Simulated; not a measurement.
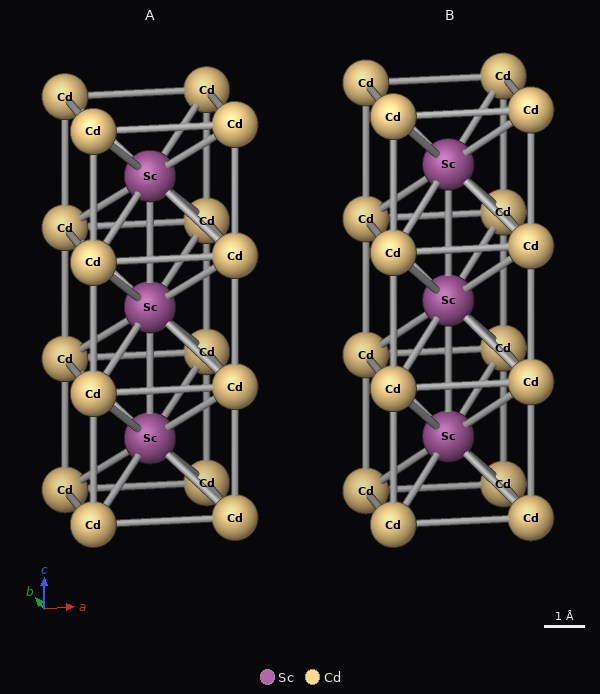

Two geometries of solid ScCd (set up in Pm-3m): one is the relaxed structure, the other was perturbed away from it. A ball-and-stick model of the cell of the calculation, repeated 1 × 1 × 3 with one cell outlined, seen slightly off an axis.

Level of theory: DFT PBE, scalar-relativistic, plane waves, PAW. (plane-wave cutoff 420 eV; k-point mesh 12 × 12 × 12; occupations gaussian; smearing width 0.1 eV; no spin polarisation)

Which one is perturbed?

Structure A is the perturbed one. Biaxial strain in the a–b plane, +3.0 %, is applied. The c axis and the atoms are relaxed. The drawn cell changes as follows: a = b 3.543 → 3.649 Å (+3.0 %), c 3.543 → 3.414 Å (−3.6 %); the volume changes by +2.2 %. No atom moves by more than 0.005 Å relative to the cell. Some distances before and after: Sc–Sc 3.543 → 3.414 to 3.649 Å, Cd–Cd 3.543 → 3.414 to 3.649 Å, Cd–Sc 3.068 → 3.094 Å. The space group (tolerance 0.01 Å) goes from Pm-3m (No. 221) to P4/mmm (No. 123). Energy change: +8.6 meV per atom. The pressure goes from 0.0 to −1.4 GPa. The principal stresses (compression positive) are 0.0 GPa along c and −2.1 GPa across it.

Wall time of the runs with 2 atoms in the input, where recorded: PBE single point, 3.1 s; PBE cell relaxation, 13 s. They ran on one thread (processor not recorded). Each time covers all that its run computed. The program was a development build.
